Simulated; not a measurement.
**Two runs on Rh**

System: Rh (P6₃/mmc, 2 atoms in the cell).
Method of the first run: DFT PBE, scalar-relativistic, plane waves, PAW, PAW set soft_1, spin-polarised.

The structure derives from a Materials Project entry. Text and figures count atoms from 1; the logs count them from 0 in places.

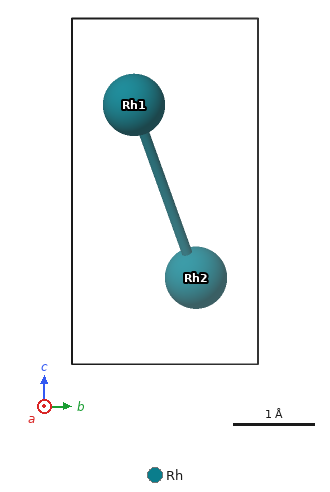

The structure as given in the input (ball-and-stick view of the cell of the calculation, along the a axis; atoms are numbered from 1 in the order of the input). An atom can appear more than once, as a periodic image. Near neighbours in the periodic cell (some may lie outside the picture): Rh has 12 Rh at 2.64 to 2.67 Å.

**Input file, the first run**
```yaml
crystal:
  lattice:
    - [2.6692693142, 0.0, 0.0]
    - [-1.3346346571, 2.3116550356, 0.0]
    - [0.0, 0.0, 4.2956488669]
  atoms:
    - { symbol: Rh, position: [0.6666666667, 0.3333333333, 0.75], spin: 1.0 }
    - { symbol: Rh, position: [0.3333333333, 0.6666666667, 0.25], spin: 1.0 }
basis:
  ecutwfc: 420
kpoints:
  mp_grid: { grid: [21, 21, 12] }
hamiltonian:
  xc: pbe
  pseudopotentials: { kind: paw, paw: { folder: soft_1 } }
scf:
  occupations: { method: gaussian, width: 0.15 }
  lower_state_search: "off"
output:
  forces: true
  stress: true
  eigenvalues: true
  populations: true
magnetization:
  spin_polarized: true
  initial_magnetization: 2.0
  spin_locking: { lock_magnetization: hard }
```

Command:
```bash
dft run input.yaml --threads 2 --pin off --max-ram 4096MiB --backend cpu --events-out ev --progress --plain --runs-dir out
```

Hardware: 2 threads of Arm Neoverse N1, 98 GiB of memory available, shared host.

**Output, shortened to warnings, some set-up lines, iterations and results (the first run)**
```
Warning: output.stress: scf.convergence.dr2_threshold = 1e-7 eV (the SCF's general default) is looser than the 2e-10 eV advised for a printed stress (1e-10 eV for each atom of the cell: 2). What an SCF threshold leaves in a stress goes as its square root, and in the free energy as the threshold itself, and one threshold admits the most on a small cell: of the crystals measured, under no hybrid …
Basis set: ecut = 420 eV, 537 PW (Γ), exchange–correlation on 36×36×60 points (8 copies of the dense FFT grid, shifted against one another)
Symmetry: 24 space group operations
k-points: 336 of 5292
Initial density: superposition of atomic densities (chi_scale 0.1, normalization cell)
[...]
SCF iter   1: F=—  HF=-12806.200938 eV  |F-HF|=—  |Δ(HF+E_count)|=         —  Δρ=5.34e-2 (↑5.31e-2 ↓5.34e-2)  dr2=2.65e0  dr2_m=4.32e-2  M=2.000 μB ∫|m|=2.000 μB  β_m=0.30  …
SCF iter   2: F=—  HF=-12805.703864 eV  |F-HF|=—  |Δ(HF+E_count)|=   4.97e-1  Δρ=3.60e-2 (↑3.13e-2 ↓3.60e-2)  dr2=1.03e0  dr2_m=2.11e-2  M=2.000 μB ∫|m|=2.001 μB  β_m=0.53  …
SCF iter   3: F=—  HF=-12805.433106 eV  |F-HF|=—  |Δ(HF+E_count)|=   2.71e-1  Δρ=7.37e-3 (↑4.33e-3 ↓7.37e-3)  dr2=1.08e-2  dr2_m=1.50e-3  M=2.000 μB ∫|m|=2.011 μB  β_m=0.76  …
SCF iter   4: F=—  HF=-12805.441318 eV  |F-HF|=—  |Δ(HF+E_count)|=   8.21e-3  Δρ=8.50e-4 (↑4.44e-4 ↓8.50e-4)  dr2=1.33e-4  dr2_m=7.13e-5  M=2.000 μB ∫|m|=2.019 μB  β_m=0.88  …
SCF iter   5: F=—  HF=-12805.441390 eV  |F-HF|=—  |Δ(HF+E_count)|=   7.14e-5  Δρ=3.10e-4 (↑3.10e-4 ↓1.37e-4)  dr2=1.28e-5  dr2_m=1.01e-5  M=2.000 μB ∫|m|=2.021 μB  β_m=0.94  …
SCF iter   6: F=—  HF=-12805.441398 eV  |F-HF|=—  |Δ(HF+E_count)|=   8.60e-6  Δρ=8.25e-5 (↑7.88e-5 ↓8.25e-5)  dr2=2.11e-6  dr2_m=5.80e-7  M=2.000 μB ∫|m|=2.022 μB  β_m=0.85  …
SCF iter   7: F=—  HF=-12805.441398 eV  |F-HF|=—  |Δ(HF+E_count)|=   4.31e-8  Δρ=2.39e-5 (↑1.06e-5 ↓2.39e-5)  dr2=1.77e-7  dr2_m=2.47e-8  M=2.000 μB ∫|m|=2.022 μB  β_m=0.83  …
SCF iter   8: F=-12805.441398 eV  HF=-12805.441398 eV  |F-HF|=2.75e-10  |Δ(HF+E_count)|=   3.01e-8  Δρ=1.44e-6 (↑1.35e-6 ↓1.44e-6)  dr2=4.65e-11  dr2_m=4.29e-10  M=2.000 μB …
SCF 1 converged in 8 iterations: F = -12805.441398 eV  dr2 = 4.65e-11
SCF converged after 8 iterations
Stability checked in part: among states of this total moment the steps that led to this state did not find it unstable. No probe was made; neither looks for a lower state of another moment (fixed_total_moment; see scf.lower_state_search)
Magnetization: 2.0000 μB (18.0000 up, 16.0000 down)
Absolute magnetization: 2.0225 μB (∫|ρ↑−ρ↓|, with the PAW one-centre terms)
Spin contamination: 0.0054 ħ² per cell (⟨S²⟩ above its minimum at these occupations)
Per-site moments (μB) at R_I (Å): [(0.9834226678592637, 1.0904482053441416), (0.9834226678592635, 1.0904482053441416)]
Free energy (F): -12805.441398 eV
Harris-Foulkes:  -12805.441398 eV  (|F-HF|=2.75e-10)
Internal energy: -12805.406379 eV  (E = F + TS)
E sigma→0 (E₀):  -12805.423889 eV
Entropy (-TS):   -0.035019 eV (-17.510 meV/atom)
Fermi energy:    23.451386 (↑ 23.767075, ↓ 23.135697) eV
--- Per-component energies (eV) ---
  E_band       = -135.404860
  E_kinetic    = 1079.552434
  E_local      = -2857.589481  (includes V_loc(G=0)·N_el)
  E_nonlocal   = 597.707532
  E_hartree    = 1066.715638
  E_xc         = -405.225969
  E_vxc        = -508.684577  (∫ρ·V_xc dr)
  E_paw        = -7207.877432  (= ΣΔE_a)
  E_vpaw       = -579.821969  (= ΣTr[D̂ρ^β])
  E_aug_tail   = 0.000047  (compensation charges beyond the density's cutoff)
  E_ewald      = -5078.689148
  E_smearing   = -0.035019  (= −TS)
  E_closure    = -0.000000  (closes the sum)
  Σ components = -12805.441398   (vs F -12805.441398, Δ=0.00e0)
--- Forces (eV/Å), atoms counted from 1 ---
  atom   1  Rh     0.00000000    -0.00000000     0.00000000
  atom   2  Rh     0.00000000     0.00000000     0.00000000
  max |Σ_I F_I| component: 9.25e-18 eV/Å
--- Stress (GPa, compression-positive) ---
       25.098127       0.000000       0.000000
        0.000000      25.098127       0.000000
        0.000000       0.000000      26.382888
  P = ⅓ Tr σ = 25.5264 GPa (255.264 kbar)
--- Löwdin populations: 2 sites ---
  site symbol       q [e]    m [muB]
     0     Rh     16.8937     1.0066
     1     Rh     16.8937     1.0066
  spilling = 0.006256 (of n_electrons = 34.000000)
```

For the second run the input was changed thus:
```diff
-    - [2.6692693142, 0.0, 0.0]
-    - [-1.3346346571, 2.3116550356, 0.0]
-    - [0.0, 0.0, 4.2956488669]
+    - [2.7248648789, 0.0, 0.0]
+    - [-1.3624324395, 2.359802207, 0.0]
+    - [0.0, 0.0, 4.3851186793]
-    - { symbol: Rh, position: [0.6666666667, 0.3333333333, 0.75], spin: 1.0 }
-    - { symbol: Rh, position: [0.3333333333, 0.6666666667, 0.25], spin: 1.0 }
+    - { symbol: Rh, position: [0.6666666667, 0.3333333333, 0.75], spin: 0.375 }
+    - { symbol: Rh, position: [0.3333333333, 0.6666666667, 0.25], spin: 0.375 }
-  initial_magnetization: 2.0
+  initial_magnetization: 0.75
```

What does this change do to the results?

The total moment is fixed by the input in the first run and the second run, so the state need not be the lowest. With the same functional and potentials, the second run lies 173.8 meV per atom lower. The net moment of the cell goes from 2.00 to 0.75 μB. The pressure goes from 25.53 to 0.96 GPa. The volume per atom goes from 13.25 to 14.10 Å³. The SCF takes 9 iterations against 8. The plane waves at Γ go from 537 to 549.

**Output, shortened to warnings, some set-up lines, iterations and results (the second run)**
```
Warning: output.stress: scf.convergence.dr2_threshold = 1e-7 eV (the SCF's general default) is looser than the 2e-10 eV advised for a printed stress (1e-10 eV for each atom of the cell: 2). What an SCF threshold leaves in a stress goes as its square root, and in the free energy as the threshold itself, and one threshold admits the most on a small cell: of the crystals measured, under no hybrid …
Basis set: ecut = 420 eV, 549 PW (Γ), exchange–correlation on 40×40×60 points (8 copies of the dense FFT grid, shifted against one another)
Symmetry: 24 space group operations
k-points: 336 of 5292
Initial density: superposition of atomic densities (chi_scale 0.1, normalization cell)
[...]
SCF iter   1: F=—  HF=-12806.693771 eV  |F-HF|=—  |Δ(HF+E_count)|=         —  Δρ=5.31e-2 (↑5.30e-2 ↓5.31e-2)  dr2=3.09e0  dr2_m=6.39e-3  M=0.750 μB ∫|m|=0.750 μB  β_m=0.30  …
SCF iter   2: F=—  HF=-12806.102012 eV  |F-HF|=—  |Δ(HF+E_count)|=   5.92e-1  Δρ=3.35e-2 (↑3.16e-2 ↓3.35e-2)  dr2=1.15e0  dr2_m=3.14e-3  M=0.750 μB ∫|m|=0.751 μB  β_m=0.51  …
SCF iter   3: F=—  HF=-12805.783020 eV  |F-HF|=—  |Δ(HF+E_count)|=   3.19e-1  Δρ=6.48e-3 (↑5.23e-3 ↓6.48e-3)  dr2=1.30e-2  dr2_m=2.73e-4  M=0.750 μB ∫|m|=0.759 μB  β_m=0.75  …
SCF iter   4: F=—  HF=-12805.788987 eV  |F-HF|=—  |Δ(HF+E_count)|=   5.97e-3  Δρ=6.56e-4 (↑3.94e-4 ↓6.56e-4)  dr2=1.89e-4  dr2_m=1.79e-5  M=0.750 μB ∫|m|=0.764 μB  β_m=0.87  …
SCF iter   5: F=—  HF=-12805.788961 eV  |F-HF|=—  |Δ(HF+E_count)|=   2.60e-5  Δρ=2.28e-4 (↑2.28e-4 ↓8.32e-5)  dr2=1.74e-5  dr2_m=2.79e-6  M=0.750 μB ∫|m|=0.765 μB  β_m=0.94  …
SCF iter   6: F=—  HF=-12805.788960 eV  |F-HF|=—  |Δ(HF+E_count)|=   7.91e-7  Δρ=4.25e-5 (↑4.25e-5 ↓3.50e-5)  dr2=3.00e-7  dr2_m=2.52e-7  M=0.750 μB ∫|m|=0.766 μB  β_m=0.95  …
SCF iter   7: F=—  HF=-12805.788961 eV  |F-HF|=—  |Δ(HF+E_count)|=   3.12e-7  Δρ=1.99e-5 (↑1.58e-5 ↓1.99e-5)  dr2=1.39e-7  dr2_m=1.53e-8  M=0.750 μB ∫|m|=0.766 μB  β_m=0.83  …
SCF iter   8: F=-12805.788961 eV  HF=-12805.788961 eV  |F-HF|=6.71e-10  |Δ(HF+E_count)|=   3.15e-8  Δρ=2.06e-6 (↑1.72e-6 ↓2.06e-6)  dr2=1.55e-10  dr2_m=8.25e-10  M=0.750 μB …
SCF iter   9: F=-12805.788961 eV  HF=-12805.788961 eV  |F-HF|=2.91e-11  |Δ(HF+E_count)|=   1.02e-9  Δρ=4.08e-7 (↑4.08e-7 ↓1.25e-7)  dr2=5.38e-11  dr2_m=9.70e-12  M=0.750 μB …
SCF 1 converged in 9 iterations: F = -12805.788961 eV  dr2 = 5.38e-11
SCF converged after 9 iterations
Stability checked in part: among states of this total moment the steps that led to this state did not find it unstable. No probe was made; neither looks for a lower state of another moment (fixed_total_moment; see scf.lower_state_search)
Magnetization: 0.7500 μB (17.3750 up, 16.6250 down)
Absolute magnetization: 0.7658 μB (∫|ρ↑−ρ↓|, with the PAW one-centre terms)
Spin contamination: 0.0012 ħ² per cell (⟨S²⟩ above its minimum at these occupations)
Per-site moments (μB) at R_I (Å): [(0.37359858228182746, 1.113160070154252), (0.37359858228182763, 1.113160070154252)]
Free energy (F): -12805.788961 eV
Harris-Foulkes:  -12805.788961 eV  (|F-HF|=2.91e-11)
Internal energy: -12805.748358 eV  (E = F + TS)
E sigma→0 (E₀):  -12805.768660 eV
Entropy (-TS):   -0.040602 eV (-20.301 meV/atom)
Fermi energy:    21.779422 (↑ 21.852776, ↓ 21.706068) eV
--- Per-component energies (eV) ---
  E_band       = -189.865322
  E_kinetic    = 1073.435931
  E_local      = -3005.535252  (includes V_loc(G=0)·N_el)
  E_nonlocal   = 596.542883
  E_hartree    = 1114.637970
  E_xc         = -403.224070
  E_vxc        = -505.971218  (∫ρ·V_xc dr)
  E_paw        = -7206.537628  (= ΣΔE_a)
  E_vpaw       = -577.613295  (= ΣTr[D̂ρ^β])
  E_aug_tail   = 0.000188  (compensation charges beyond the density's cutoff)
  E_ewald      = -4975.068380
  E_smearing   = -0.040602  (= −TS)
  E_closure    = -0.000000  (closes the sum)
  Σ components = -12805.788961   (vs F -12805.788961, Δ=0.00e0)
--- Forces (eV/Å), atoms counted from 1 ---
  atom   1  Rh    -0.00000000     0.00000000     0.00000000
  atom   2  Rh    -0.00000000    -0.00000000     0.00000000
  max |Σ_I F_I| component: 9.25e-18 eV/Å
--- Stress (GPa, compression-positive) ---
        0.877725       0.000000       0.000000
        0.000000       0.877725       0.000000
        0.000000       0.000000       1.123815
  P = ⅓ Tr σ = 0.9598 GPa (9.598 kbar)
--- Löwdin populations: 2 sites ---
  site symbol       q [e]    m [muB]
     0     Rh     16.8937     0.3790
     1     Rh     16.8937     0.3790
  spilling = 0.006253 (of n_electrons = 34.000000)
```

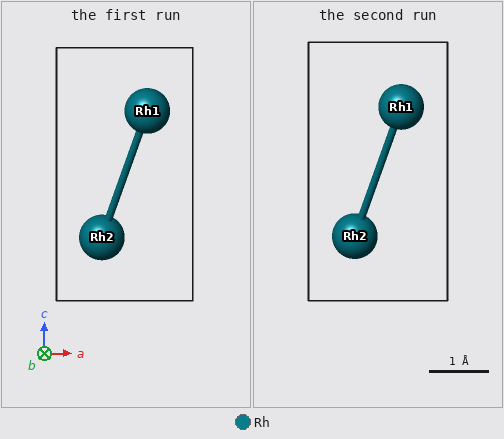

The two input geometries at one scale (ball-and-stick view of the cell of the calculation, along the b axis). The atoms keep their places relative to the cell (all moves are under 0.005 Å). The drawn cell changes as follows: a = b 2.669 → 2.725 Å (+2.1 %), c 4.296 → 4.385 Å (+2.1 %); the volume changes by +6.4 %. Among the contacts that change: Rh1–Rh1 2.669 → 2.725 Å, Rh1–Rh2 2.644 → 2.699 Å.

**The two runs side by side**

```csv
quantity,the first run,the second run
outcome,converged,converged
free energy per atom (eV),−6402.7207,−6402.8945
"energy per atom, smearing taken to zero (eV)",−6402.7119,−6402.8843
gap on the mesh (eV),0.00,0.00
net moment of the cell (μB),2.00,0.75
absolute moment of the cell (μB),2.02,0.77
pressure (GPa),25.53,0.96
volume per atom (Å³),13.25,14.10
largest force (eV/Å),0.000,0.000
SCF iterations,8,9
irreducible k-points,336,336
plane waves at Γ,537,549
wall time (shared host),20 s,24 s
```

For both runs: Warnings: the SCF threshold is looser than advised for the printed stress. For the first run: The cell is under a pressure of 26 GPa at this level, so it is not at its volume of zero pressure.
